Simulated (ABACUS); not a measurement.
# PbO2: 7 runs along one coordinate

System: PbO2 (Fm-3m, 3 atoms in the cell).
Method: Kohn-Sham DFT of a periodic cell, PBE, PseudoDojo NC SR 0.4.1 PBE standard, no spin polarisation (ABACUS 3.10.1).

The 7 runs differ only in the geometry, by an even scaling of the cell at fixed fractional positions. The structure derives from a Materials Project entry.

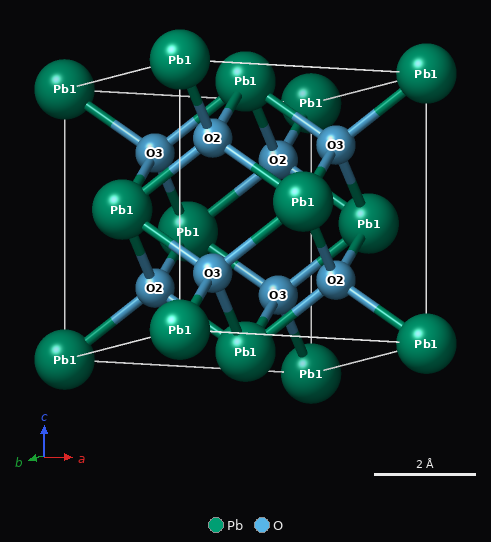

Figure 1. The structure of run 4 (ball-and-stick view of the cell 4 times as large as that of the calculation, set on its symmetry axes, seen at an oblique angle; atoms are numbered from 1 in the order of the input).

**Input file of run 4**
```
INPUT_PARAMETERS
suffix              PbO2
calculation         scf
basis_type          lcao
pseudo_dir          ./
orbital_dir         ./
symmetry            1
dft_functional      pbe
ecutwfc             100
pseudo_rcut         10
nspin               1
nbands              17
ks_solver           genelpa
smearing_method     fd
smearing_sigma      0.00367493
scf_thr             1e-07
scf_nmax            100
mixing_type         broyden
mixing_beta         0.7
cal_force           1
cal_stress          1
out_mul             1
out_chg             1
out_pot             2
out_elf             1
```

**File STRU of run 4**
```
ATOMIC_SPECIES
Pb 207.2000 Pb.upf
O 15.9990 O.upf

NUMERICAL_ORBITAL
Pb_confined-atom_8au_2s2p2d.orb
O_confined-atom_6au_2s2p1d.orb

LATTICE_CONSTANT
1.8897261246

LATTICE_VECTORS
0.0000000000 2.7019920000 2.7019920000
2.7019920000 0.0000000000 2.7019920000
2.7019920000 2.7019920000 0.0000000000

ATOMIC_POSITIONS
Direct

Pb
0.0
1
0.0000000000 0.0000000000 0.0000000000 1 1 1

O
0.0
2
0.7500000000 0.7500000000 0.7500000000 1 1 1
0.2500000000 0.2500000000 0.2500000000 1 1 1
```

**File KPT of run 4**
```
K_POINTS
0
Gamma
9 9 9 0 0 0
```

Command:
```bash
OMP_NUM_THREADS=1 mpirun -np 4 abacus > log
```

Lattice vectors (Å) and fractional positions of run 4:
```
   0.000000    2.701992    2.701992
   2.701992    0.000000    2.701992
   2.701992    2.701992    0.000000
Pb  0.000000  0.000000  0.000000
O   0.750000  0.750000  0.750000
O   0.250000  0.250000  0.250000
```

Run 2 differs from it as follows:
```diff
-out_chg             1
-out_pot             2
-out_elf             1
-0.0000000000 2.7019920000 2.7019920000
-2.7019920000 0.0000000000 2.7019920000
-2.7019920000 2.7019920000 0.0000000000
+0.0000000000 2.6654741181 2.6654741181
+2.6654741181 0.0000000000 2.6654741181
+2.6654741181 2.6654741181 0.0000000000
```

**Results, with one run withheld**

```tsv
run	volume per atom (Å³)	free energy per atom, from the lowest run given (meV)	pressure (GPa)
1	12.362	59.83	15.98
2	12.625	?	?
3	12.888	20.01	8.53
4	13.151	8.65	5.39
5	13.414	2.14	2.58
6	13.677	0.00	0.10
7	13.940	1.67	−2.10
```

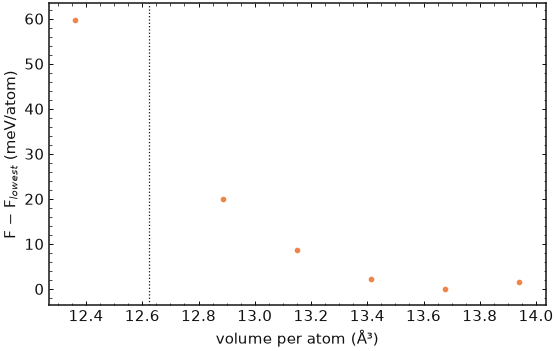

Figure 2. Free energy per atom of the runs given; the dotted line marks run 2.

Fit the runs given and predict run 2.

A cubic polynomial in V^(−2/3) (the Birch–Murnaghan form), fitted to the 6 runs given, misses them by at most 0.01 meV per atom. With x = V^(−2/3) − 0.17885 Å⁻², it reads F = 6.4647 + 3186.4 x + 3.9648e+05 x² + 1.1792e+06 x³ (meV per atom). At run 2 it gives 36.84 meV per atom, and the run itself gives 36.87. The slope of the fit gives a pressure −dF/dV of 12.06 GPa there, and the run prints 12.06 GPa. The fit has its minimum at 13.688 Å³ per atom, where V d²F/dV² gives 121 GPa: the bulk modulus at this level, since symmetry fixes the shape and the positions.

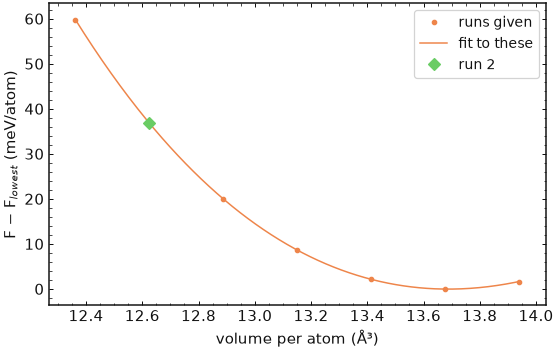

Figure 3. The fit and the withheld run.

**Some lines of the output (run 2)**
```
[...]
 E_Fermi        0.6044615324         8.2241210623
 E_Fermi        0.9399710126         12.7889617260
 E_Fermi        0.8035104750         10.9323208625
 E_Fermi        0.7916970165         10.7715905140
 E_Fermi        0.7930217165         10.7896139821
 E_Fermi        0.7931853159         10.7918398656
 E_Fermi        0.7931907424         10.7919136979
 E_Fermi        0.7931911184         10.7919188129
 E_KS(sigma->0) -206.6942291459      -2812.2192601015
 E_Fermi        0.7931915431         10.7919245918
 final etot is -2812.2223731 eV
 EFERMI = 10.791924592 eV
 TOTAL-PRESSURE: 120.555369 KBAR
 !FINAL_ETOT_IS -2812.2223730691780474 eV
```

Notes: Points of doubt noted for this run: home made orbitals. Spin–orbit coupling is left out, which matters for Pb.

Wall times with 3 atoms in the input: PBE equation of state (6 runs), 4.7 to 5.7 s each; PBE single point, 5.3 s. They ran on 4 MPI ranks of AMD EPYC 7B13 (Zen 3). The times give a sense of scale, and aren't a controlled comparison. The hosts were shared with other jobs.
